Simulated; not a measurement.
# Single-point calculation of GeI$_{2}$

System: GeI$_{2}$ (P-3m1, 3 atoms in the cell).
Method: DFT, PBEsol, PAW with the program's default frozen-core files, scalar-relativistic; levels and slopes about the band extrema at the converged density, no spin polarisation.

The structure derives from an entry of the Crystallography Open Database. It belongs to a series of runs on one base structure; here: PAW files in place of LAPW.

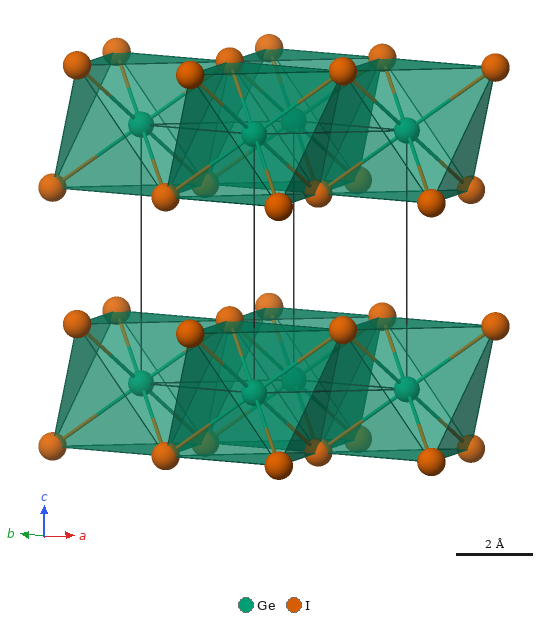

*The input geometry (polyhedral view of the cell of the calculation, seen at an oblique angle; polyhedra are completed across the faces of the cell). An atom can appear more than once, as a periodic image.*

### Results in brief

- outcome: converged
- space group (tolerance 0.01 Å): P-3m1 (164)
- electrons treated: 48
- free energy: −19119.0767 eV
- Fermi energy: 5.864 eV
- gap on the k-point mesh: 1.82 eV
- hardware: 2 threads of AMD EPYC (Zen 5), 32 GiB of memory available, shared host
- wall time: 1.9 s (CPU time 3.7 s)
- peak memory: 0.44 GiB

### The input
```yaml
crystal:
  lattice:
    - [4.19919695598, 0.0, 0.0]
    - [-2.09959847799, 3.63661123938, 0.0]
    - [0.0, 0.0, 6.88606641534]
  atoms:
    - { symbol: Ge, position: [0.0, 0.0, 0.0] }
    - { symbol: I, position: [0.333333333333, 0.666666666667, 0.25106771014] }
    - { symbol: I, position: [0.666666666667, 0.333333333333, 0.74893228986] }
kpoints:
  mp_grid: { grid: [6, 6, 4] }
scf:
  occupations: { method: fixed }
hamiltonian:
  xc: pbesol
  pseudopotentials: { kind: paw }
output:
  eigenstates:
    kpoints:
      - [0.0, 0.0, -0.5]
      - [0.003341615, -0.001670807, -0.5]
      - [0.00668323, -0.003341615, -0.5]
      - [0.013366459, -0.00668323, -0.5]
      - [0.0, 0.002893923, -0.5]
      - [0.0, 0.005787847, -0.5]
      - [0.0, 0.011575693, -0.5]
      - [0.0, 0.0, -0.494520242]
      - [0.0, 0.0, -0.489040485]
      - [0.0, 0.0, -0.47808097]
      - [0.002362878, 0.000864874, -0.5]
      - [0.004725757, 0.001729747, -0.5]
      - [0.009451514, 0.003459494, -0.5]
      - [0.002362878, -0.001181439, -0.496125226]
      - [0.004725757, -0.002362878, -0.492250453]
      - [0.009451514, -0.004725757, -0.484500905]
      - [0.0, 0.002046313, -0.496125226]
      - [0.0, 0.004092626, -0.492250453]
      - [0.0, 0.008185251, -0.484500905]
      - [0.001929282, 0.000706166, -0.496836261]
      - [0.003858564, 0.001412333, -0.493672521]
      - [0.007717129, 0.002824665, -0.487345042]
      - [0.0, -0.5, 0.0]
      - [0.003341615, -0.501670807, 0.0]
      - [0.00668323, -0.503341615, 0.0]
      - [0.013366459, -0.50668323, 0.0]
      - [0.0, -0.497106077, 0.0]
      - [0.0, -0.494212153, 0.0]
      - [0.0, -0.488424307, 0.0]
      - [0.0, -0.5, 0.005479758]
      - [0.0, -0.5, 0.010959515]
      - [0.0, -0.5, 0.02191903]
      - [0.002362878, -0.499135126, 0.0]
      - [0.004725757, -0.498270253, 0.0]
      - [0.009451514, -0.496540506, 0.0]
      - [0.002362878, -0.501181439, 0.003874774]
      - [0.004725757, -0.502362878, 0.007749547]
      - [0.009451514, -0.504725757, 0.015499095]
      - [0.0, -0.497953687, 0.003874774]
      - [0.0, -0.495907374, 0.007749547]
      - [0.0, -0.491814749, 0.015499095]
      - [0.001929282, -0.499293834, 0.003163739]
      - [0.003858564, -0.498587667, 0.006327479]
      - [0.007717129, -0.497175335, 0.012654958]
      - [0.0, 0.1, -0.5]
      - [0.003341615, 0.098329193, -0.5]
      - [0.00668323, 0.096658385, -0.5]
      - [0.013366459, 0.09331677, -0.5]
      - [-0.003341615, 0.101670807, -0.5]
      - [-0.00668323, 0.103341615, -0.5]
      - [-0.013366459, 0.10668323, -0.5]
      - [0.0, 0.102893923, -0.5]
      - [0.0, 0.105787847, -0.5]
      - [0.0, 0.111575693, -0.5]
      - [0.0, 0.097106077, -0.5]
      - [0.0, 0.094212153, -0.5]
      - [0.0, 0.088424307, -0.5]
      - [0.0, 0.1, -0.494520242]
      - [0.0, 0.1, -0.489040485]
      - [0.0, 0.1, -0.47808097]
      - [0.0, 0.1, -0.505479758]
      - [0.0, 0.1, -0.510959515]
      - [0.0, 0.1, -0.52191903]
      - [0.002362878, 0.100864874, -0.5]
      - [0.004725757, 0.101729747, -0.5]
      - [0.009451514, 0.103459494, -0.5]
      - [-0.002362878, 0.099135126, -0.5]
      - [-0.004725757, 0.098270253, -0.5]
      - [-0.009451514, 0.096540506, -0.5]
      - [0.002362878, 0.098818561, -0.496125226]
      - [0.004725757, 0.097637122, -0.492250453]
      - [0.009451514, 0.095274243, -0.484500905]
      - [-0.002362878, 0.101181439, -0.503874774]
      - [-0.004725757, 0.102362878, -0.507749547]
      - [-0.009451514, 0.104725757, -0.515499095]
      - [0.0, 0.102046313, -0.496125226]
      - [0.0, 0.104092626, -0.492250453]
      - [0.0, 0.108185251, -0.484500905]
      - [0.0, 0.097953687, -0.503874774]
      - [0.0, 0.095907374, -0.507749547]
      - [0.0, 0.091814749, -0.515499095]
      - [0.001929282, 0.100706166, -0.496836261]
      - [0.003858564, 0.101412333, -0.493672521]
      - [0.007717129, 0.102824665, -0.487345042]
      - [-0.001929282, 0.099293834, -0.503163739]
      - [-0.003858564, 0.098587667, -0.506327479]
      - [-0.007717129, 0.097175335, -0.512654958]
    de_dk: true
    e_range: [-3, 4.844643956903]
checkpoint:
  read: ck
  post_process_only: true
```

Run as:
```bash
dft run input.yaml --threads 2 --pin off --max-ram 6144MiB --backend cpu --events-out ev --progress --plain --runs-dir out
```

### Log
```
basis.xc_grid: this run sums the functional at the earlier run's level, 2; the deck as this run reads it gives 1
Engine: dft, x86_64-unknown-linux-gnu
Pseudopotentials: kind: paw
Pseudopotential: Ge, paw, valence charge 14, recommended cutoff 420 eV (normal), Ge.paw
Pseudopotential: I, paw, valence charge 17, recommended cutoff 420 eV (normal), I.paw
Functional definition: PBEsol
  exchange = pbesol_x
  correlation = pbesol_c
Crystal: 3 atoms, lattice volume = 105.156 Å³
Basis set: ecut = 420 eV, 2033 PW (Γ), exchange–correlation on 60×60×96 points (8 copies of the dense FFT grid, shifted against one another)
Bands: 29, of which v1, the nominal top of the filled ones, is band 24 counted from 1 (23 counted from 0)
Symmetry: 12 space group operations
Space group: P-3m1 (ITA 164), of the structure as read, at distance tolerance 4.7e-5 Å
k-points: 24 of 144
Non-local potential: Ge, projectors of the file, l = 0: 2, l = 1: 2, l = 2: 3, l = 3: 1
Non-local potential: I, projectors of the file, l = 0: 2, l = 1: 2, l = 2: 2, l = 3: 2
PAW form: soft (Blöchl's): semilocal exchange-correlation on the pseudo side does not see the compensation charge
PAW frozen core: Ge, regenerated for the run's functional, and the local potential with it (the file was generated under x = pbe(κ = 0.804, μ = 0.2195149727645171), c = pbe(β = 0.06672455060314922))
PAW frozen core: I, regenerated for the run's functional, and the local potential with it (the file was generated under x = pbe(κ = 0.804, μ = 0.2195149727645171), c = pbe(β = 0.06672455060314922))
PAW one-centre angular grid: Ge, 590 points (default); XC on 64 Gauss nodes
PAW one-centre angular grid: I, 590 points (default); XC on 64 Gauss nodes
Initial density: read from a saved state, or passed on in memory by an earlier SCF of this step, an earlier step, the calling program or the single point that the run made first
Stability of the state it starts from, as read at its close in the unpolarized treatment: not read negative (Ritz values of 1 − χ₀K, real part plus size of imaginary part, from 0.89 to 0.99, by its mixing steps under the symmetry group of the SCF that read it)
Initial wavefunctions: pseudopotential atomic-orbital guess
Functional: x = pbesol(κ = 0.804, μ = 0.12345679012345678), c = pbesol(β = 0.046)
NSCF: frozen V_eff on 24 k-points
SCF 1: post-processed at a frozen density
  greatest PAW one-centre occupation: 0.999 electrons in one spin orbital (limit 2), on the I atom at site 2 (counted from 0), in its partial waves of l = 2
NSCF: frozen V_eff on 87 k-points
post-processed at a frozen density (a non-self-consistent diagonalisation pass)
Frozen density: held to its close (this run's Kohn–Sham map moves it by 1.002 times the closing residual that it is held to, a close tighter than 2.5e-8 e/Å³ being held as that figure; up to 4 times is held)
Free energy (F): -19119.076662 eV
Harris-Foulkes:  -19119.076662 eV  (|F-HF|=7.28e-12)
Internal energy: -19119.076662 eV  (E = F + TS)
E sigma→0 (E₀):  -19119.076662 eV
Fermi energy:    5.864344 eV
--- Per-component energies (eV) ---
  E_band       = -937.167838
  E_kinetic    = 486.754458
  E_local      = -6743.151752  (includes V_loc(G=0)·N_el)
  E_nonlocal   = 235.497035
  E_hartree    = 3268.177347
  E_xc         = -328.451327
  E_vxc        = -320.140939  (∫ρ·V_xc dr)
  E_paw        = -11444.188980  (= ΣΔE_a)
  E_vpaw       = -1132.481654  (= ΣTr[D̂ρ^β])
  E_aug_tail   = 0.000319  (compensation charges beyond the density's cutoff)
  E_ewald      = -4595.455983
  E_core_change = 1.742220  (= ΣΔE_core)
  E_smearing   = -0.000000  (= −TS)
  E_closure    = 0.000000  (closes the sum)
  Σ components = -19119.076662   (vs F -19119.076662, Δ=0.00e0)
--- Band table (eV; the first three rows and the last of 24) ---
  k-point 0: bands = ["-38.5380", "-38.5379", "-38.5379", "-38.5378", "-38.5374", "-38.5374", "-38.5345", "-38.5345", "-38.5345", "-38.5345", "-18.3928", "-18.3928", "-18.3904", "-18.3880", "-18.3880", "-7.2362", "-6.2717", "-1.1169", "4.6133", "4.6133", "4.6315", "4.7522", "4.7522", "4.7644", "7.9409", "8.5146", "8.5146", "12.1840", "12.9346"]
  k-point 1: bands = ["-38.5380", "-38.5378", "-38.5378", "-38.5378", "-38.5375", "-38.5375", "-38.5346", "-38.5346", "-38.5345", "-38.5345", "-18.3928", "-18.3928", "-18.3904", "-18.3880", "-18.3880", "-7.1716", "-6.3769", "-0.9520", "3.8115", "4.5597", "4.5597", "4.8265", "4.8265", "5.4735", "7.8159", "8.4325", "8.4325", "12.3915", "12.7852"]
  k-point 2: bands = ["-38.5379", "-38.5379", "-38.5377", "-38.5377", "-38.5376", "-38.5376", "-38.5346", "-38.5346", "-38.5345", "-38.5345", "-18.3928", "-18.3928", "-18.3904", "-18.3880", "-18.3880", "-7.0869", "-6.5008", "-0.7739", "3.3806", "4.5269", "4.5269", "4.8806", "4.8806", "5.7905", "7.6890", "8.3528", "8.3528", "12.1430", "12.9925"]
  k-point 23: bands = ["-38.5380", "-38.5380", "-38.5378", "-38.5378", "-38.5373", "-38.5373", "-38.5342", "-38.5341", "-38.5341", "-38.5341", "-18.3943", "-18.3943", "-18.3886", "-18.3870", "-18.3870", "-6.0752", "-6.0752", "-1.8995", "1.9939", "1.9939", "2.3449", "4.6111", "4.6111", "5.6989", "8.8250", "8.8250", "9.5007", "12.9503", "13.4287"]
```
